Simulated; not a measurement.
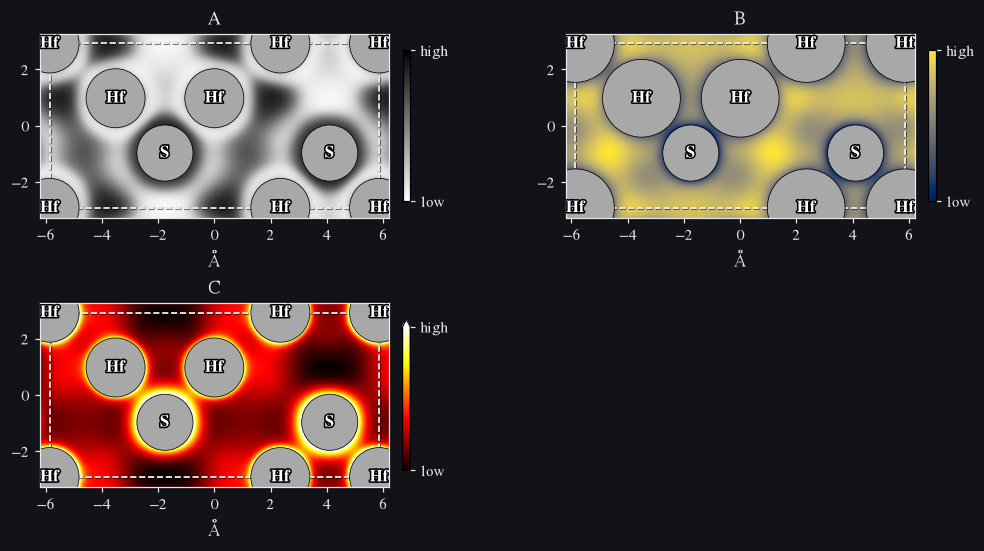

Hf$_{2}$S: 3 fields on the (110) plane of the conventional cell, with unlabelled colour scales. Grey discs cover the atomic cores.

Space group P6₃/mmc; a cell that goes back to a database of computed crystals (as listed there, or changed since), not necessarily the ambient phase.

Computed with DFT r2SCAN, scalar-relativistic, plane waves, PAW.

Question: The panels show electron localisation function, electrostatic potential energy of an electron and valence pseudo-density in some order. Assign them.

Answer: Panel A: electron localisation function. Panel B: electrostatic potential energy of an electron (low next to the atoms, rising into the space between them). Panel C: valence pseudo-density. From the grid: Hf–S (2.62 Å): ρ is about 0.36 e/Å³ halfway; the ELF peaks at about 0.85 in the valence shell of S, 0.8 Å from its nucleus, and is about 0.30 at the midpoint: no localised pair shows between them. Hf–Hf (3.05 Å): ρ is about 0.21 e/Å³ halfway; the ELF is about 0.25 at the midpoint (no localised pair shows between them).

The r2SCAN single point behind this (6 atoms in its input) took 20 s on one thread of AMD EPYC 9R45 (Zen 5), with a peak memory of 0.91 GiB. Command: `dft run input.yaml --threads 1 --pin off --max-ram 2560MiB --backend cpu --events-out ev --progress --plain --runs-dir out`. The host was shared with other jobs. The program was a development build.
